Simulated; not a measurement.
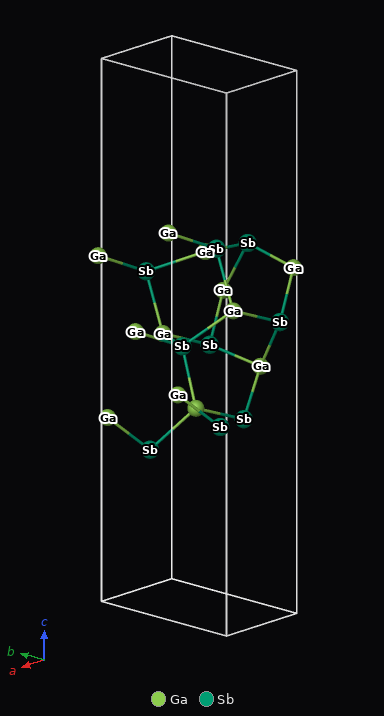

The image is a ball-and-stick drawing of a crystal, viewed from a general direction. The simulation cell is outlined; an atom on or near a face, edge or corner is repeated at each equivalent position. Cell: a = 4.305 Å, b = 7.101 Å, c = 23.699 Å, α = 90.00°, β = 90.00°, γ = 90.00°.

Explain the picture.

- The formula is GaSb.
- With Z = 6, the cell contains 6 Ga, 6 Sb.
- Ga takes three kinds of site: two a cell with three Sb in a distorted trigonal planar arrangement at about 2.6 Å; two a cell with four Sb in a distorted tetrahedral arrangement at about 2.7 Å; two a cell with four Sb in a tetrahedral arrangement at about 2.6 Å. Sb takes three kinds of site: two a cell with three Ga in a trigonal pyramidal arrangement at about 2.6 to 2.7 Å; two a cell with four Ga in a distorted tetrahedral arrangement at about 2.6 to 2.7 Å; two a cell with four Ga in a tetrahedral arrangement at about 2.6 Å.
- The contacts within bonding distance build GaSb layers parallel to (001).

It goes back to a structure based on an entry of the Materials Project, from which, or from its relaxed cell, a slab was cut. The atoms were relaxed in a fixed cell with DFT PBEsol, scalar-relativistic, plane waves, PAW.

The PBEsol relaxation behind this (12 atoms in its input) needed 17 min on one thread of Intel Xeon Platinum 8259CL (Skylake/Cascade Lake), with a peak memory of 1.4 GiB. Launch command: `dft run input.yaml --threads 1 --pin off --max-ram 2560MiB --backend cpu --events-out ev --progress --plain --runs-dir out`. The host was shared, so the time is rough. The program was a development build.
